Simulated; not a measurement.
**Energy of C$_{12}$H along a shift of atoms along one path**

System: C$_{12}$H (slab, 13 atoms in the cell).
Method: DFT PBE+D3(BJ), scalar-relativistic, plane waves, PAW, PAW set soft_1, spin-polarised.

The 6 runs differ only in the geometry, by a shift of atoms along one path in a fixed cell. The shift s is measured from run 3: H13 moves along the Cartesian direction (0.00, 1.00, 0.00). The structure derives from an entry of the Crystallography Open Database.

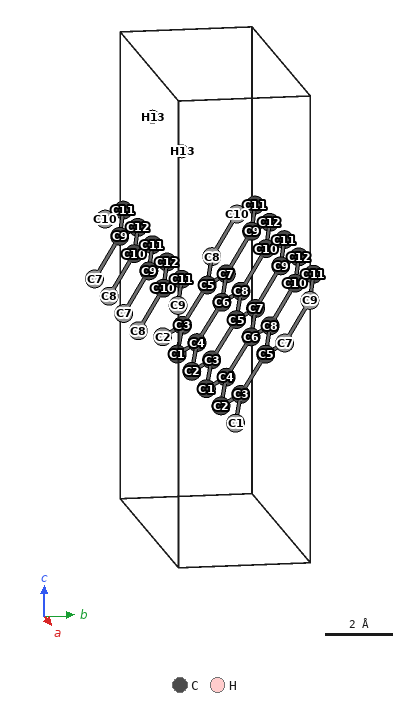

Figure 1. The structure of run 3 (ball-and-stick view of the 2 × 1 repeat of the cell, with the vacuum cut short, seen slightly off an axis; neighbours outside the cell are drawn fainter; atoms are numbered from 1 in the order of the input). An atom can appear more than once, as a periodic image.

## Input of run 3
```yaml
crystal:
  lattice:
    - [4.9311586502, 0.0, 0.0]
    - [0.0, 4.0098697767, 0.0]
    - [0.0, 0.0, 21.6014232414]
  atoms:
    - { symbol: C, position: [0.25, 0.3776970832, 0.185172984] }
    - { symbol: C, position: [0.75, 0.3776970832, 0.185172984] }
    - { symbol: C, position: [0.0, 0.4720802753, 0.213042646] }
    - { symbol: C, position: [0.5, 0.4720802753, 0.213042646] }
    - { symbol: C, position: [0.0, 0.6609562027, 0.2688143161] }
    - { symbol: C, position: [0.5, 0.6609562027, 0.2688143161] }
    - { symbol: C, position: [0.25, 0.7503681903, 0.2962457608] }
    - { symbol: C, position: [0.75, 0.7503681903, 0.2962457608] }
    - { symbol: C, position: [0.25, 0.9412921293, 0.3552728042] }
    - { symbol: C, position: [0.75, 0.9412921293, 0.3552728042] }
    - { symbol: C, position: [0.0, 0.0234303656, 0.3796705036] }
    - { symbol: C, position: [0.5, 0.0234303656, 0.3796705036] }
    - { symbol: H, position: [0.25, 0.1900970322, 0.5231795662], spin: 1.0 }
basis:
  ecutwfc: 420
kpoints:
  mp_grid: { grid: [6, 7, 1] }
hamiltonian:
  xc: pbe
  pseudopotentials: { kind: paw, paw: { folder: soft_1 } }
  dispersion: d3bj
scf:
  occupations: { method: gaussian, width: 0.05 }
output:
  forces: true
  eigenvalues: true
  populations: true
magnetization:
  spin_polarized: true
efield:
  axis: 3
  dipole_correction: true
  ramp_width: 0.04
```

Command:
```bash
dft run input.yaml --threads 2 --pin off --max-ram 6144MiB --backend cpu --events-out ev --progress --plain --runs-dir out
```

Run 2 differs from it as follows:
```diff
-    - { symbol: H, position: [0.25, 0.1900970322, 0.5231795662], spin: 1.0 }
+    - { symbol: H, position: [0.25, 0.0234303656, 0.5231795662], spin: 1.0 }
```

## Results, with one run withheld

```tsv
run	shift s of H13 (Å)	free energy per atom, from the lowest run given (meV)	gap on the mesh (eV)	force along the path (eV/Å)
1	−1.3366	0.85	0.61	0.022
2	−0.6683	?	?	?
3	0.0000	0.00	0.61	−0.014
4	0.6683	1.01	0.61	−0.021
5	1.3366	1.81	0.61	−0.008
6	2.0049	1.75	0.61	0.010
```

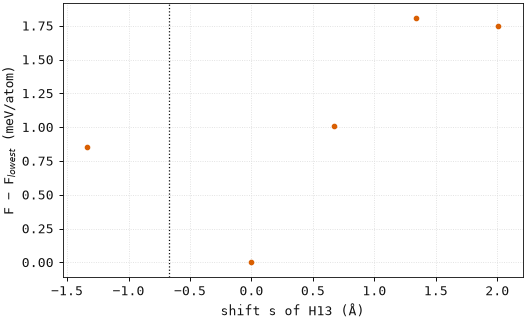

Figure 2. Free energy per atom of the runs given; the dotted line marks run 2.

Fit the runs given and predict run 2.

A cubic polynomial in the coordinate, fitted to the 5 runs given, misses them by at most 0.02 meV per atom. With x = s − 0.5346, it reads F = 0.77603 + 1.5723 x + 0.031074 x² − 0.44355 x³ (meV per atom). At run 2 it gives −0.30 meV per atom, and the run itself gives −0.10. The slope of the fit gives a force −dF/ds of 0.006 eV/Å along the path (summed over the atoms that move), and the printed forces give 0.011 eV/Å. The fit has its minimum at s = −0.5293 Å.

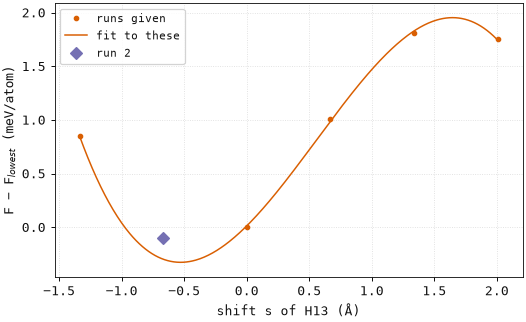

Figure 3. The fit and the withheld run.

## Output, shortened to warnings, some set-up lines, iterations and results (run 2)
```
Basis set: ecut = 420 eV, 8397 PW (Γ), exchange–correlation on 72×54×300 points (8 copies of the dense FFT grid, shifted against one another)
Symmetry: 2 space group operations
k-points: 16 of 42 (time reversal used)
[...]
SCF iter   1: F=—  HF=-3019.879176 eV  |F-HF|=—  |Δ(HF+E_count)|=         —  Δρ=3.88e-2 (↑3.88e-2 ↓3.25e-2)  dr2=3.55e1  dr2_m=4.19e-1  M=0.088 μB ∫|m|=0.161 μB  β_m=0.30  …
SCF iter   2: F=—  HF=-3015.769785 eV  |F-HF|=—  |Δ(HF+E_count)|=    4.11e0  Δρ=2.17e-2 (↑2.17e-2 ↓2.08e-2)  dr2=6.90e0  dr2_m=8.25e-2  M=0.906 μB ∫|m|=1.113 μB  β_m=1.00  …
SCF iter   3: F=—  HF=-3014.434978 eV  |F-HF|=—  |Δ(HF+E_count)|=    1.33e0  Δρ=1.48e-2 (↑1.48e-2 ↓1.42e-2)  dr2=3.37e0  dr2_m=7.36e-2  M=0.879 μB ∫|m|=1.677 μB  β_m=1.00  …
SCF iter   4: F=—  HF=-3013.495787 eV  |F-HF|=—  |Δ(HF+E_count)|=   9.39e-1  Δρ=7.81e-3 (↑7.37e-3 ↓7.81e-3)  dr2=5.62e-1  dr2_m=1.64e-1  M=0.973 μB ∫|m|=2.729 μB  β_m=1.00  …
SCF iter   5: F=—  HF=-3013.806359 eV  |F-HF|=—  |Δ(HF+E_count)|=   3.11e-1  Δρ=9.40e-3 (↑5.65e-3 ↓9.40e-3)  dr2=8.49e-1  dr2_m=1.79e-1  M=1.089 μB ∫|m|=3.831 μB  β_m=1.20  …
[... 8 lines ...]
SCF iter  14: F=—  HF=-3014.392304 eV  |F-HF|=—  |Δ(HF+E_count)|=   1.45e-4  Δρ=3.13e-5 (↑2.75e-5 ↓3.13e-5)  dr2=4.05e-6  dr2_m=2.83e-6  M=1.000 μB ∫|m|=6.397 μB  β_m=0.77  …
SCF iter  15: F=—  HF=-3014.392311 eV  |F-HF|=—  |Δ(HF+E_count)|=   7.39e-6  Δρ=1.13e-5 (↑1.13e-5 ↓9.04e-6)  dr2=1.44e-6  dr2_m=3.00e-7  M=1.000 μB ∫|m|=6.398 μB  β_m=0.78  …
SCF iter  16: F=—  HF=-3014.392312 eV  |F-HF|=—  |Δ(HF+E_count)|=   5.06e-7  Δρ=4.58e-6 (↑4.58e-6 ↓4.06e-6)  dr2=3.95e-7  dr2_m=2.91e-8  M=1.000 μB ∫|m|=6.399 μB  β_m=0.70  …
SCF iter  17: F=-3014.392312 eV  HF=-3014.392312 eV  |F-HF|=3.13e-9  |Δ(HF+E_count)|=   6.18e-8  Δρ=1.57e-6 (↑1.38e-6 ↓1.57e-6)  dr2=4.76e-8  dr2_m=3.29e-9  M=1.000 μB …
SCF 1 converged in 17 iterations: F = -3014.392312 eV  dr2 = 4.76e-8
SCF converged after 17 iterations
Magnetization: 1.0000 μB (25.0000 up, 24.0000 down)
Absolute magnetization: 6.4054 μB (∫|ρ↑−ρ↓|, with the PAW one-centre terms)
Spin contamination: 2.4090 ħ² per cell (⟨S²⟩ above its minimum at these occupations)
Per-site moments (μB) at R_I (Å): [(0.4356648738823937, 0.5870614034339053), (0.43568593773816366, 0.5870614034339053), (-0.015857634376215603, 0.5870010539011377), (-0.01585763437621562, 0.5870010539011377), (0.06662909243896283, 0.5832813734677837), (0.06662909243896285, 0.5832813734677837), …
Free energy (F): -3014.392312 eV
Harris-Foulkes:  -3014.392312 eV  (|F-HF|=3.13e-9)
Internal energy: -3014.392312 eV  (E = F + TS)
E sigma→0 (E₀):  -3014.392312 eV
Fermi energy:    -1.902911 eV
Dipole field:    D = 0.004927 V/Å  (p = 0.011631 e·Å, saw-weighted, corrected)
Work function:   Φ+ = 4.8606 eV   Φ− = 4.9671 eV
Levels:          The Fermi level and band energies are counted from a zero that moves with the ramp; work functions are not
--- Per-component energies (eV) ---
  E_band       = -508.335070
  E_kinetic    = 1055.639453
  E_local      = -23088.339716  (includes V_loc(G=0)·N_el)
  E_nonlocal   = 284.646875
  E_hartree    = 11013.735050
  E_xc         = -564.473365
  E_vxc        = -694.459072  (∫ρ·V_xc dr)
  E_paw        = -1200.508818  (= ΣΔE_a)
  E_vpaw       = -93.635493  (= ΣTr[D̂ρ^β])
  E_aug_tail   = -0.000525  (compensation charges beyond the density's cutoff)
  E_efield     = 0.000029  (sawtooth field / dipole correction)
  E_vefield    = 0.345525  (∫n·V_field dr)
  E_ewald      = 9486.223489
  E_disp       = -1.314783  (pairwise vdW)
  E_smearing   = -0.000000  (= −TS)
  E_closure    = -0.000000  (closes the sum)
  Σ components = -3014.392312   (vs F -3014.392312, Δ=0.00e0)
--- Forces (eV/Å), atoms counted from 1 ---
  atom   1  C      0.00000000     1.40247263     2.24464722
  atom   2  C      0.00000000     1.40153086     2.24363354
  atom   3  C     -0.00118636    -1.88996757    -3.14576151
  atom   4  C      0.00118636    -1.88996757    -3.14576151
  atom   5  C      0.00135750     0.48417386     1.01465380
  atom   6  C     -0.00135750     0.48417386     1.01465380
  atom   7  C      0.00000000     0.28276505     0.36303179
  atom   8  C      0.00000000     0.26723886     0.36120056
  atom   9  C     -0.00000000    -0.11854058    -0.34967878
  atom  10  C     -0.00000000    -0.10375524    -0.30604045
[...]
```

Run times: 6 timed runs behind this (PBE+D3(BJ) single point; inputs of 13 atoms) took 48 to 60 s of wall time each (median 54 s), on 2 threads of Arm Neoverse V2. The hosts were shared with other jobs. The program was a development build.
